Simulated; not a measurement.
Single-point calculation of TiC63 (part 2 of 2)

The same run, continued: TiC63 (defect cell, 64 atoms in the cell); DFT PBE, scalar-relativistic, plane waves, PAW, spin-polarised; cutoff 420 eV, 2×2×2 k-mesh, Gaussian smearing of 0.05 eV, collinear spins. The structure derives from an entry of the Crystallography Open Database.

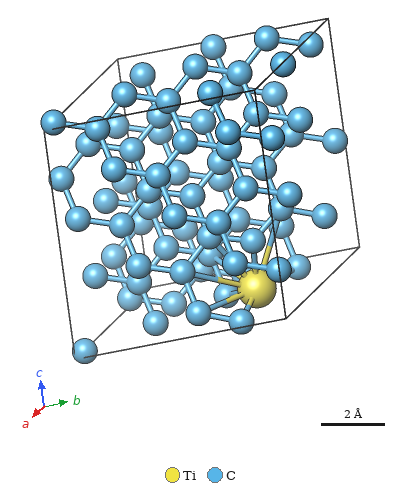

The structure as given in the input (ball-and-stick view of the cell of the calculation, seen slightly off an axis). An atom can appear more than once, as a periodic image.

## Log, continued
```
--- Forces (eV/Å), atoms counted from 1 ---
  atom   1  Ti     0.04907562    -0.01348866    -0.01012530
  atom   2  C      0.00421573     0.00471948     0.02916921
  atom   3  C     -0.00132423     0.00223063    -0.00559677
  atom   4  C     -0.00425120    -0.00488024     0.00210262
  atom   5  C     -0.01283699     0.00373121    -0.01550448
  atom   6  C      0.00243729    -0.00516143     0.01793866
  atom   7  C     -0.00054900     0.00228463     0.01255852
  atom   8  C      0.00393633     0.00086091     0.01281425
  atom   9  C      0.00949747     0.00530742     0.00050084
  atom  10  C      0.00633430    -0.00491652    -0.00342682
  atom  11  C      0.00102791    -0.01202460     0.00254243
  atom  12  C     -0.00683613     0.00391773    -0.00760712
  atom  13  C      0.00453056     0.00132360    -0.00281960
  atom  14  C      0.00156670    -0.00170464     0.00948201
  atom  15  C      0.00002308    -0.00346539    -0.00059658
  atom  16  C     -0.00754106     0.00311827     0.01520068
  atom  17  C      0.00623366     0.00048160     0.02497372
  atom  18  C      0.00068883     0.00268810     0.01010641
  atom  19  C      0.00082178    -0.00208679     0.00248711
  atom  20  C     -0.00568912    -0.00804905     0.04611961
  atom  21  C      0.00722841    -0.00481442     0.01769881
  atom  22  C      0.00329770     0.00031900     0.03659267
  atom  23  C     -0.00341149     0.00218133     0.01219623
  atom  24  C     -0.00402923    -0.00084140     0.00537703
  atom  25  C     -0.00156537    -0.00071107    -0.01009160
  atom  26  C      0.00334173     0.00240662     0.00858132
  atom  27  C      0.00094685    -0.00000542     0.01051585
  atom  28  C      0.00088682    -0.00206198     0.01672135
  atom  29  C      0.01436465     0.02067605     0.03269392
  atom  30  C      0.00261956    -0.00092505     0.00324431
  atom  31  C     -0.00198392    -0.00453379     0.00239538
  atom  32  C     -0.01388756    -0.01707876     0.01698531
  atom  33  C     -0.01547223     0.00222710    -0.02545062
  atom  34  C     -0.00494617     0.00316500     0.00458602
  atom  35  C     -0.00416938     0.01602828    -0.01407002
  atom  36  C     -0.02955775     0.01184005    -0.02755644
  atom  37  C     -0.00890408    -0.01076832    -0.01871991
  atom  38  C      0.00062939     0.00136934    -0.00872413
  atom  39  C      0.00405702     0.00884668    -0.01302230
  atom  40  C     -0.01770280     0.01165660    -0.04069666
  atom  41  C      0.01886212    -0.01495995    -0.02333969
  atom  42  C     -0.00223421     0.00708579    -0.01853857
  atom  43  C      0.00858698    -0.00162578    -0.00141035
  atom  44  C     -0.00663412    -0.00209145    -0.00850383
  atom  45  C     -0.00500694     0.00404823    -0.00716781
  atom  46  C     -0.00219718     0.00197678    -0.00375048
  atom  47  C      0.00408081    -0.00171967    -0.01275502
  atom  48  C     -0.00263801     0.00011646    -0.00356426
  atom  49  C     -0.00113576    -0.00461634     0.00860764
  atom  50  C      0.00346411     0.00402196    -0.00563854
  atom  51  C      0.00603013     0.00677058    -0.01518742
  atom  52  C     -0.00140693    -0.00666685    -0.01304355
  atom  53  C     -0.01220113    -0.00335855    -0.00811953
  atom  54  C     -0.00254127     0.00120291    -0.01131531
  atom  55  C     -0.00075171     0.00022094    -0.00510427
  atom  56  C     -0.00403952     0.00944214     0.00336470
  atom  57  C      0.01133699     0.01105954    -0.00257870
  atom  58  C      0.00137397    -0.00072113    -0.01705913
  atom  59  C      0.00028433    -0.00192069    -0.01146493
  atom  60  C     -0.00030189    -0.01749405     0.01451104
  atom  61  C     -0.00606569    -0.00462215    -0.00500485
  atom  62  C      0.00280966     0.00801259    -0.00278255
  atom  63  C      0.00425162    -0.00358276     0.00131643
  atom  64  C      0.00304063    -0.00448839    -0.00070806
  max |Σ_I F_I| component: 3.39e-4 eV/Å
--- Band table (eV; the first three rows and the last of 16) ---
  k-point 0 ↑: bands = ["-48.9843", "-25.5753", "-25.4650", "-25.1379", "-12.5051", "-11.7775", "-11.1622", "-11.0319", "-11.0167", "-10.9273", "-10.9159", "-10.8805", "-10.5043", "-10.4948", "-10.4513", "-10.3009", "-10.2866", "-9.3406", "-8.2177", "-8.1884", "-8.1563", "-8.1453", "-8.1140", "-8.1007", "-7.6426", "-7.6058", "-7.5670", "-7.3666", "-7.3569", "-7.1695", "-7.1478", "-7.1449", "-7.0599", "-6.5316", "-6.5203", "-6.1586", "-6.1524", "-6.1451", "-5.8448", "-5.3234",
      "-5.2736", "-4.1603", "-3.4395", "-3.4261", "-3.4179", "-3.4052", "-3.3516", "-3.3471", "-2.9400", "-2.9309", "-2.8468", "-2.5052", "-2.4869", "-1.9292", "-1.9197", "-1.8223", "-1.8214", "-1.8158", "-1.8096", "-1.5393", "-1.3801", "-1.3531", "-1.2770", "-1.2428", "-0.7381", "-0.6762", "-0.4718", "-0.3178", "-0.3160", "-0.3067", "-0.2597", "-0.2588", "-0.2335", "0.2259", "0.2556", "0.2943", "0.4987", "0.6797", "0.7044", "0.7127",
      "0.7173", "0.7279", "0.7696", "0.8211", "0.8550", "0.9549", "1.1687", "1.2211", "1.2734", "1.6690", "1.7120", "1.7881", "1.7987", "2.0705", "2.0725", "2.0774", "2.1059", "2.1244", "2.1397", "2.1531", "2.1545", "2.2029", "2.6001", "2.6162", "2.6635", "2.6772", "2.7001", "3.8270", "3.8428", "3.9106", "3.9902", "4.0383", "4.0605", "4.1426", "4.1454", "4.1706", "4.2273", "4.4913", "4.5007", "4.7093",
      "4.8223", "4.9390", "5.0656", "5.1843", "5.2208", "5.3099", "5.4001", "5.4009", "5.4412", "6.4150", "6.4597", "6.9607", "8.4211", "8.6789", "8.7616", "8.9988", "9.2240", "9.3955", "9.4641", "9.6373", "9.8372", "9.8799", "9.8969", "9.9757", "10.0225", "10.0813", "10.4949", "10.5352", "10.6220", "10.7317", "10.8808", "11.0529", "11.7191", "11.9116", "12.0835", "13.2339", "13.8518", "14.0579", "14.2149", "14.2346",
      "14.3624", "14.4126", "14.4590", "14.5035", "14.5171", "14.5550", "14.6149", "14.6370", "14.6665", "14.9070", "14.9201", "15.0236", "15.0985", "15.1742", "15.2297", "15.2532", "15.2824", "15.3132", "15.3534", "15.3884", "15.4097", "15.4544", "15.5040", "15.6094", "15.6181", "15.7271", "15.8847", "15.9796", "16.0227", "16.0806", "16.1966", "16.2708", "16.4278", "16.5114", "16.9684", "16.9827", "17.1861"]
  k-point 1 ↑: bands = ["-48.9843", "-25.5753", "-25.4650", "-25.1379", "-12.1991", "-12.0579", "-11.5296", "-11.3564", "-11.3397", "-11.3172", "-10.7706", "-10.4584", "-9.9513", "-9.9119", "-9.8908", "-9.8764", "-9.3571", "-9.2665", "-9.2389", "-9.1907", "-9.1503", "-8.9643", "-8.4622", "-8.0481", "-7.8728", "-7.8576", "-7.7572", "-7.7515", "-7.3000", "-7.2748", "-6.9318", "-6.3178", "-6.2089", "-6.1926", "-5.6476", "-5.3741", "-5.3162", "-5.1135", "-4.9411", "-4.9374",
      "-4.8699", "-4.8651", "-4.8025", "-4.5434", "-4.3555", "-4.0496", "-3.9739", "-3.5892", "-3.5841", "-3.3588", "-2.7014", "-2.6548", "-2.6324", "-2.1422", "-1.9371", "-1.8985", "-1.8821", "-1.8705", "-1.8650", "-1.8296", "-1.3578", "-1.1634", "-0.8280", "-0.7525", "-0.6674", "-0.3735", "-0.3655", "-0.2592", "-0.2538", "0.0358", "0.2429", "0.3917", "0.4574", "0.4606", "0.4733", "0.4778", "0.5081", "0.5496", "0.6083", "0.8289",
      "0.9258", "0.9465", "1.0038", "1.0498", "1.1038", "1.1251", "1.1430", "1.1557", "1.2476", "1.4362", "1.5257", "1.5801", "1.6231", "1.8432", "1.9166", "1.9787", "1.9937", "2.0218", "2.2153", "2.2927", "2.4703", "2.7065", "2.7917", "2.8874", "2.9406", "3.0126", "3.0540", "3.0792", "3.2422", "3.2831", "3.3940", "3.4712", "3.5775", "3.6286", "3.7949", "3.9339", "4.0246", "4.1852", "4.3584", "4.4205",
      "4.5872", "4.9250", "5.0216", "5.2152", "5.4220", "5.4756", "5.8448", "5.9652", "6.1959", "6.3412", "6.7925", "7.2606", "8.0673", "8.2200", "8.4614", "8.8503", "8.8986", "9.1398", "9.1835", "9.4601", "9.5087", "9.6477", "10.0947", "10.1047", "10.2839", "10.5041", "10.6588", "10.9353", "11.2151", "11.4219", "11.7802", "11.8743", "12.1329", "12.2882", "12.3493", "12.3859", "12.4439", "12.5741", "12.6679", "12.9921",
      "13.2400", "13.4650", "14.1621", "14.6930", "14.7729", "14.8772", "14.9592", "15.1287", "15.2027", "15.3664", "15.3874", "15.4600", "15.6027", "15.7028", "15.8115", "15.9776", "16.0361", "16.0580", "16.1018", "16.1744", "16.2491", "16.2926", "16.3749", "16.3905", "16.4252", "16.5404", "16.5880", "16.6464", "16.6531", "16.7272", "16.7592", "16.8158", "16.8271", "16.9270", "16.9695", "16.9762", "17.0712"]
  k-point 2 ↑: bands = ["-48.9843", "-25.5753", "-25.4650", "-25.1379", "-12.2082", "-12.0433", "-11.5298", "-11.3644", "-11.3534", "-11.3060", "-10.7764", "-10.4461", "-9.9435", "-9.9138", "-9.8869", "-9.8774", "-9.3413", "-9.2758", "-9.2305", "-9.1915", "-9.1561", "-8.9887", "-8.4449", "-8.0808", "-7.9052", "-7.8437", "-7.7622", "-7.7314", "-7.2846", "-7.2539", "-6.9561", "-6.2872", "-6.2112", "-6.1875", "-5.6611", "-5.3801", "-5.3077", "-5.1129", "-4.9504", "-4.9075",
      "-4.9011", "-4.8526", "-4.8107", "-4.5483", "-4.2662", "-4.0949", "-4.0292", "-3.5900", "-3.5800", "-3.3716", "-2.7244", "-2.6608", "-2.6284", "-2.1356", "-1.9037", "-1.8866", "-1.8786", "-1.8738", "-1.8615", "-1.8262", "-1.3454", "-1.1687", "-0.8617", "-0.7495", "-0.6152", "-0.3884", "-0.3528", "-0.2664", "-0.2344", "-0.0235", "0.2893", "0.3715", "0.4457", "0.4591", "0.4670", "0.4740", "0.4811", "0.4924", "0.6177", "0.8160",
      "0.9272", "0.9471", "0.9825", "1.0368", "1.0791", "1.1285", "1.1576", "1.2422", "1.3210", "1.4101", "1.5574", "1.5805", "1.6712", "1.7911", "1.8931", "1.9877", "2.0132", "2.0222", "2.2463", "2.3269", "2.4432", "2.7043", "2.8032", "2.8419", "3.0018", "3.0245", "3.0735", "3.1169", "3.1670", "3.2386", "3.3853", "3.4717", "3.5649", "3.5885", "3.7953", "3.9548", "4.0112", "4.1701", "4.3307", "4.4309",
      "4.5956", "4.9182", "5.0574", "5.1855", "5.3441", "5.4564", "5.9351", "6.0140", "6.1975", "6.4663", "6.6899", "7.0921", "8.0585", "8.2286", "8.4717", "8.7659", "9.1001", "9.1954", "9.2654", "9.4800", "9.5500", "9.7629", "9.9887", "10.0918", "10.1578", "10.2590", "10.9388", "11.0623", "11.1470", "11.3751", "11.6554", "11.8725", "12.1213", "12.2187", "12.3237", "12.4135", "12.4801", "12.5338", "12.7199", "13.0258",
      "13.3077", "13.4220", "14.3356", "14.6232", "14.7359", "14.8802", "14.9992", "15.0850", "15.1931", "15.3784", "15.3952", "15.4518", "15.5932", "15.7067", "15.8507", "15.9531", "16.0067", "16.0473", "16.0773", "16.2080", "16.2696", "16.3052", "16.3565", "16.3685", "16.4218", "16.5424", "16.5744", "16.5938", "16.6141", "16.7136", "16.7434", "16.7836", "16.8599", "16.9163", "16.9745", "17.0389", "17.0630"]
  k-point 7 ↓: bands = ["-48.9843", "-25.5753", "-25.4650", "-25.1379", "-12.4743", "-11.8191", "-11.1643", "-11.0371", "-11.0286", "-10.9421", "-10.9235", "-10.8925", "-10.4913", "-10.4792", "-10.4366", "-10.2877", "-10.2778", "-9.3348", "-8.2182", "-8.1836", "-8.1458", "-8.1433", "-8.1049", "-8.0956", "-7.6540", "-7.6116", "-7.5811", "-7.3718", "-7.3595", "-7.1727", "-7.1545", "-7.1459", "-7.0574", "-6.5325", "-6.5321", "-6.1607", "-6.1480", "-6.1324", "-5.8384", "-5.3188",
      "-5.2735", "-4.1578", "-3.4379", "-3.4267", "-3.4164", "-3.4033", "-3.3505", "-3.3465", "-2.9412", "-2.9313", "-2.8480", "-2.5029", "-2.4891", "-1.9288", "-1.9212", "-1.8226", "-1.8195", "-1.8161", "-1.8115", "-1.5440", "-1.3811", "-1.3417", "-1.2776", "-0.7382", "-0.6836", "-0.6790", "-0.4603", "-0.3192", "-0.3173", "-0.3094", "-0.2607", "-0.2558", "-0.2305", "-0.0160", "0.2402", "0.2587", "0.2929", "0.5078", "0.5325", "0.6868",
      "0.7077", "0.7110", "0.7175", "0.7284", "0.7463", "0.7843", "0.8530", "0.9904", "1.2838", "1.7081", "1.7664", "2.0694", "2.0726", "2.0778", "2.0948", "2.1214", "2.1276", "2.1526", "2.1629", "2.1964", "2.3068", "2.4575", "2.6087", "2.6460", "2.6684", "2.7186", "2.8046", "3.8584", "3.9023", "4.0386", "4.0711", "4.0906", "4.1319", "4.1456", "4.1521", "4.2944", "4.3293", "4.4865", "4.5734", "4.6502",
      "4.7634", "4.8178", "4.8604", "5.0504", "5.1449", "5.2196", "5.2425", "5.2899", "5.4205", "6.3763", "6.4527", "6.9535", "8.4696", "8.7418", "8.8219", "9.0294", "9.1788", "9.4268", "9.6386", "9.7490", "9.8817", "9.9054", "9.9644", "10.0013", "10.0673", "10.0813", "10.4738", "10.5258", "10.5415", "10.7625", "10.7984", "11.0559", "11.8725", "11.9623", "12.9775", "13.5390", "13.6816", "13.8699", "13.9440", "14.0560",
      "14.2012", "14.2472", "14.2874", "14.3674", "14.4549", "14.5251", "14.5687", "14.5994", "14.6239", "14.6404", "14.6654", "14.8517", "15.0010", "15.0543", "15.1018", "15.2304", "15.2602", "15.2973", "15.3041", "15.3331", "15.3458", "15.3602", "15.3815", "15.4735", "15.4929", "15.5600", "15.6130", "15.6196", "15.9665", "15.9839", "16.1078", "16.1646", "16.2133", "17.0088", "17.0997", "17.2706", "17.3137"]
--- Löwdin populations: 64 sites ---
  site symbol       q [e]    m [muB]
     0     Ti     10.9978    -0.0000
     1      C      3.9702    -0.0000
     2      C      3.9670    -0.0000
     3      C      3.9701    -0.0000
     4      C      4.0369    -0.0000
     5      C      3.9707    -0.0000
     6      C      3.9589    -0.0000
     7      C      3.9705    -0.0000
     8      C      3.9678    -0.0000
     9      C      3.9618    -0.0000
    10      C      3.9661    -0.0000
    11      C      3.9747    -0.0000
    12      C      3.9555    -0.0000
    13      C      3.9565    -0.0000
    14      C      3.9604    -0.0000
    15      C      3.9569    -0.0000
    16      C      3.9883    -0.0000
    17      C      3.9573    -0.0000
    18      C      3.9623    -0.0000
    19      C      3.9898    -0.0000
    20      C      3.9911    -0.0000
    21      C      3.9902    -0.0000
    22      C      3.9740    -0.0000
    23      C      3.9752    -0.0000
    24      C      3.9630    -0.0000
    25      C      3.9641    -0.0000
    26      C      3.9573    -0.0000
    27      C      3.9574    -0.0000
    28      C      3.9685    -0.0000
    29      C      3.9636    -0.0000
    30      C      3.9634    -0.0000
    31      C      3.9682    -0.0000
    32      C      3.9995     0.0000
    33      C      3.9886     0.0000
    34      C      3.9991     0.0000
    35      C      4.2038     0.0000
    36      C      3.9638     0.0000
    37      C      3.9504     0.0000
    38      C      3.9649     0.0000
    39      C      4.0283     0.0000
    40      C      4.0284     0.0000
    41      C      3.9739     0.0000
    42      C      3.9836     0.0000
    43      C      3.9762     0.0000
    44      C      3.9480     0.0000
    45      C      3.9548     0.0000
    46      C      3.9551     0.0000
    47      C      3.9525     0.0000
    48      C      3.9450     0.0000
    49      C      3.9500     0.0000
    50      C      3.9532     0.0000
    51      C      3.9512     0.0000
    52      C      4.1785     0.0000
    53      C      3.9731     0.0000
    54      C      3.9743     0.0000
    55      C      4.1789     0.0000
    56      C      3.9735     0.0000
    57      C      3.9563     0.0000
    58      C      3.9559     0.0000
    59      C      3.9720     0.0000
    60      C      3.9921     0.0000
    61      C      3.9914     0.0000
    62      C      3.9755     0.0000
    63      C      3.9763     0.0000
  spilling = 0.008166 (of n_electrons = 264.000000)
--- Bader charges: 64 sites ---
  site symbol  charge [e]  shift [e]    m [muB]
     0     Ti      1.6057     0.0039     0.0000
     1      C     -0.0161     0.0032     0.0000
     2      C     -0.0094     0.0008     0.0000
     3      C     -0.0156     0.0032     0.0000
     4      C     -0.1218     0.0014     0.0000
     5      C     -0.0009     0.0004     0.0000
     6      C      0.0106     0.0005     0.0000
     7      C      0.0004     0.0005     0.0000
     8      C     -0.0125     0.0013     0.0000
     9      C     -0.0092     0.0017     0.0000
    10      C     -0.0108     0.0012     0.0000
    11      C     -0.0123     0.0005     0.0000
    12      C      0.0179     0.0011     0.0000
    13      C      0.0171     0.0012     0.0000
    14      C      0.0135     0.0010     0.0000
    15      C      0.0145     0.0006     0.0000
    16      C     -0.0332     0.0004     0.0000
    17      C      0.0191     0.0014     0.0000
    18      C      0.0148     0.0013     0.0000
    19      C     -0.0352     0.0004     0.0000
    20      C     -0.0741     0.0050     0.0000
    21      C     -0.0724     0.0048     0.0000
    22      C     -0.0127     0.0008     0.0000
    23      C     -0.0144     0.0009     0.0000
    24      C      0.0132     0.0013     0.0000
    25      C      0.0121     0.0012     0.0000
    26      C      0.0109     0.0004     0.0000
    27      C      0.0111     0.0004     0.0000
    28      C     -0.0208     0.0027     0.0000
    29      C     -0.0119     0.0017     0.0000
    30      C     -0.0119     0.0018     0.0000
    31      C     -0.0198     0.0027     0.0000
    32      C     -0.0199     0.0014     0.0000
    33      C     -0.0093     0.0014     0.0000
    34      C     -0.0187     0.0015     0.0000
    35      C     -0.3012     0.0090     0.0000
    36      C     -0.0031     0.0006     0.0000
    37      C      0.0089     0.0005     0.0000
    38      C     -0.0047     0.0007     0.0000
    39      C     -0.1338     0.0029     0.0000
    40      C     -0.0607     0.0006     0.0000
    41      C     -0.0073     0.0001     0.0000
    42      C     -0.0088     0.0009     0.0000
    43      C     -0.0091     0.0001     0.0000
    44      C      0.0087     0.0008     0.0000
    45      C      0.0094     0.0000     0.0000
    46      C      0.0097     0.0002     0.0000
    47      C      0.0104     0.0001     0.0000
    48      C      0.0152     0.0004     0.0000
    49      C      0.0099     0.0005     0.0000
    50      C      0.0129     0.0001     0.0000
    51      C      0.0143     0.0000     0.0000
    52      C     -0.3338     0.0060     0.0000
    53      C     -0.0103     0.0004     0.0000
    54      C     -0.0114     0.0005     0.0000
    55      C     -0.3337     0.0060     0.0000
    56      C     -0.0274     0.0017     0.0000
    57      C      0.0094     0.0002     0.0000
    58      C      0.0088     0.0001     0.0000
    59      C     -0.0260     0.0017     0.0000
    60      C     -0.0083     0.0019     0.0000
    61      C     -0.0079     0.0019     0.0000
    62      C     -0.0136     0.0005     0.0000
    63      C     -0.0147     0.0005     0.0000
  estimated error of the sums over rays = 7.0e-4 e
```

## Results in brief

| quantity | value |
| --- | --- |
| outcome | converged |
| electrons treated | 264 |
| free energy | −18303.2649 eV |
| Fermi energy | 7.661 eV |
| gap on the k-point mesh | 0.48 eV |
| net moment of the cell | 0.00 μB |
| integrated absolute moment | 0.00 μB |
| largest force (length of the vector) | 0.052 eV/Å |
| hardware | 4 threads of Arm Neoverse V1, 24 GiB of memory available, shared host |
| wall time | 5.8 min (CPU time 23 min) |
| peak memory | 3.2 GiB |

## Notes

The program warns: starting moments were lost or changed.
